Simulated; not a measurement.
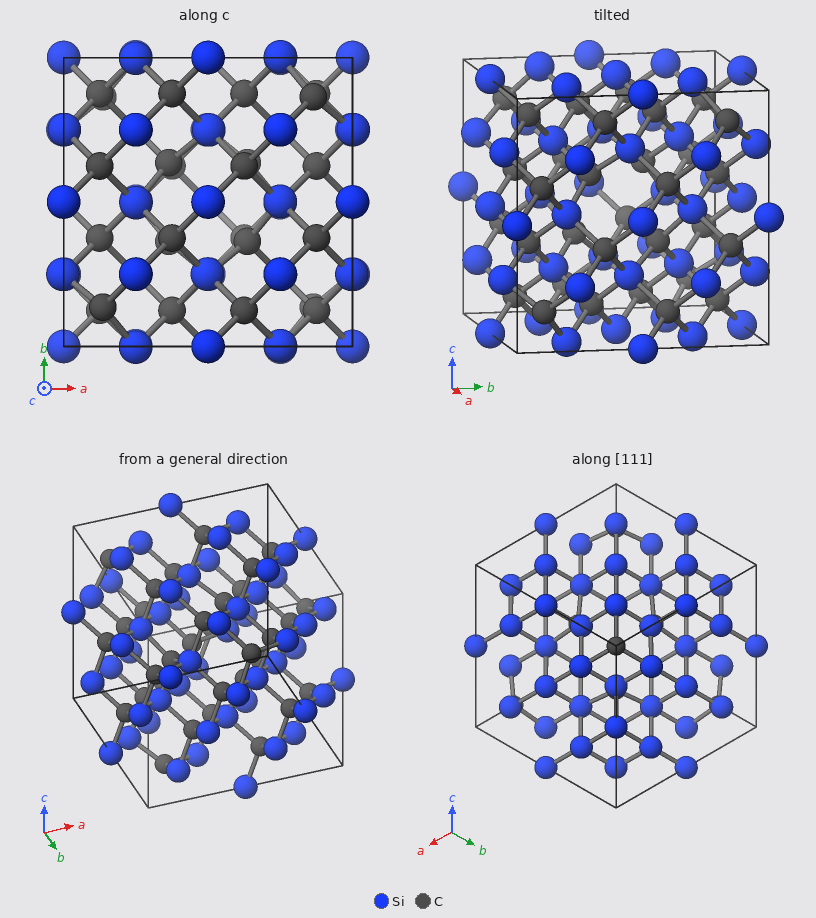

We look at a ball-and-stick model of the crystal along the c axis, slightly off an axis, from a general direction and along [111]. One drawn cell (a repeat of the simulation cell) is framed, with atoms on its boundary repeated.

The composition is Si15C16.

What are the neighbours of Si?

Each Si has four C in a tetrahedral arrangement.

What kind of network do the bonds form?

The bonds build a three-dimensional framework.

The structure was taken from a structure listed in the Materials Project, repeated into a supercell with a point defect put in. The atoms were relaxed in a fixed cell with the program, DFT PBEsol, scalar-relativistic, plane waves, PAW.

The PBEsol relaxation behind this (31 atoms in its input) needed 18 s on 8 threads of Intel Xeon Platinum 8581C (Emerald Rapids), with a peak memory of 1.5 GiB. The host was shared with other jobs. The program was a development build.
